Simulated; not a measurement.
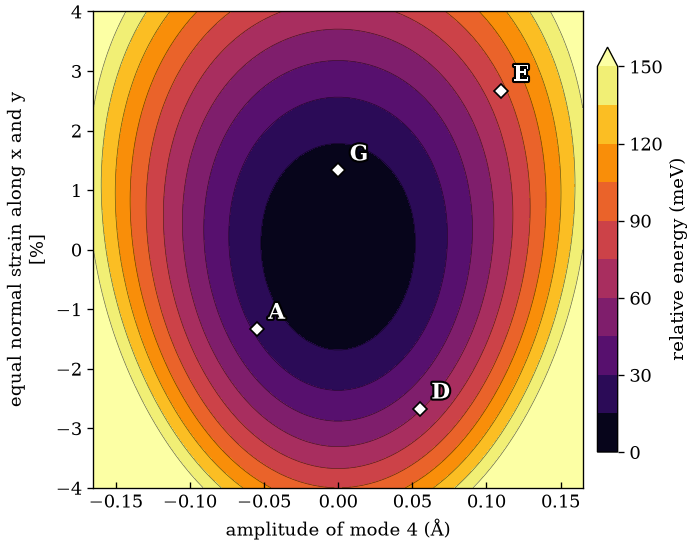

ZnAg (Pm-3m, No. 221; 2 atoms in the cell). 
- The energy is mapped over a normal mode and a strain (zone-centre modes of the 2-atom cell of this scan) (x, y and z along the cube axes).
- First axis: amplitude of mode 4 (169 cm⁻¹), largest displacement in the unstrained cell. Second axis: equal normal strain along x and y.
- Nothing is relaxed (the pattern is fixed in fractional coordinates).
- The grid has 7 × 7 points; 28 points were computed and 21 follow by symmetry.
- Points are written as (first, second).
- Energies: meV per cell, counted from the lowest grid point.
- Computed with DFT LDA, scalar-relativistic, plane waves, PAW. Settings: cutoff 520 eV, k-mesh 14×14×14, gaussian smearing 0.15 eV, no spin polarisation.

In the figure: filled contours, one colour for all values above the top of the scale, lettered points. Between grid points the surface is interpolated.

### Is G the lowest point of the computed grid?

No. G lies 8 meV above the lowest grid point, which is at (0.000 Å, 0.00 %).

### Rank the lettered points by energy, lowest first.

G (8 meV), A (28 meV), D (59 meV), E (86 meV).

Time and hardware: the run behind this (2 atoms in its input) needed 13 min of wall time on one thread of Arm Neoverse V1. Launch command: `dft run input.yaml --threads 1 --pin off --max-ram 2048MiB --backend cpu --events-out ev --progress --plain --runs-dir out`. The host was shared, and the program was a development build.
